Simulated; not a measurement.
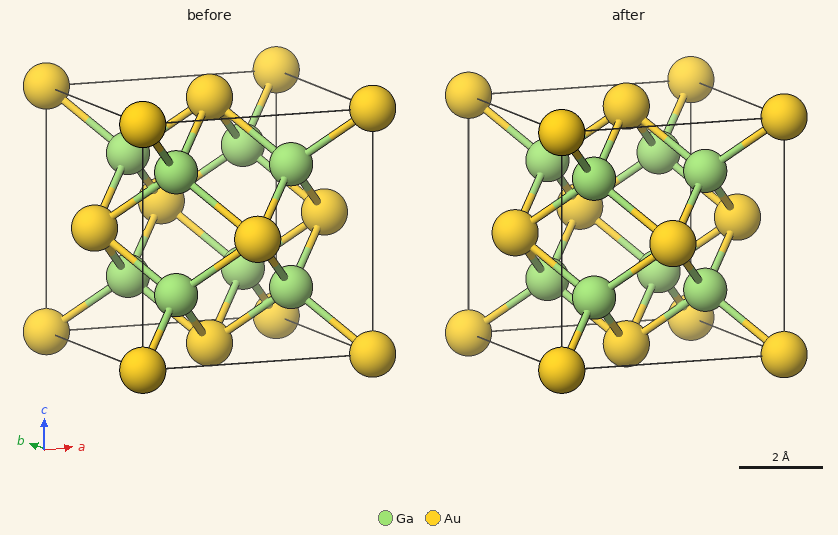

Left: a symmetric starting cell of Ga₂Au. Right: the same structure after one change, at the same scale. Style: ball-and-stick. Shown: the conventional cell (4 times the calculation's cell), slightly off an axis. Lengths and directions refer to the drawn axes.

These are results of an electronic-structure code, DFT r2SCAN, scalar-relativistic, plane waves, PAW, not measurements. Set-up: plane-wave cutoff 500 eV; k-point mesh 12 × 12 × 12; occupations gaussian; smearing width 0.1 eV; no spin polarisation.

> What distinguishes the right structure from the left one?

All lengths are scaled by −3.3 % (volume −9.5 %), the atoms keeping their fractional coordinates. No relaxation follows. The starting cell wasn't computed here and needn't be at equilibrium, so the pressure needn't be due to the change alone.

> How do the computed properties respond?

The pressure is 14.0 GPa (not all of it need come from the change, since the unchanged cell can be under pressure at this level too). All forces vanish by symmetry. Some distances before and after: Au–Ga 2.625 → 2.539 Å. The space group stays Fm-3m (No. 225).

Run time: the r2SCAN single point behind this (3 atoms in its input) needed 6.2 s on one thread (processor not recorded). The command was `dft run input.yaml --threads 1 --pin off --max-ram 1331MiB --backend cpu --events-out ev --progress --plain --runs-dir out`. The program was a development build.
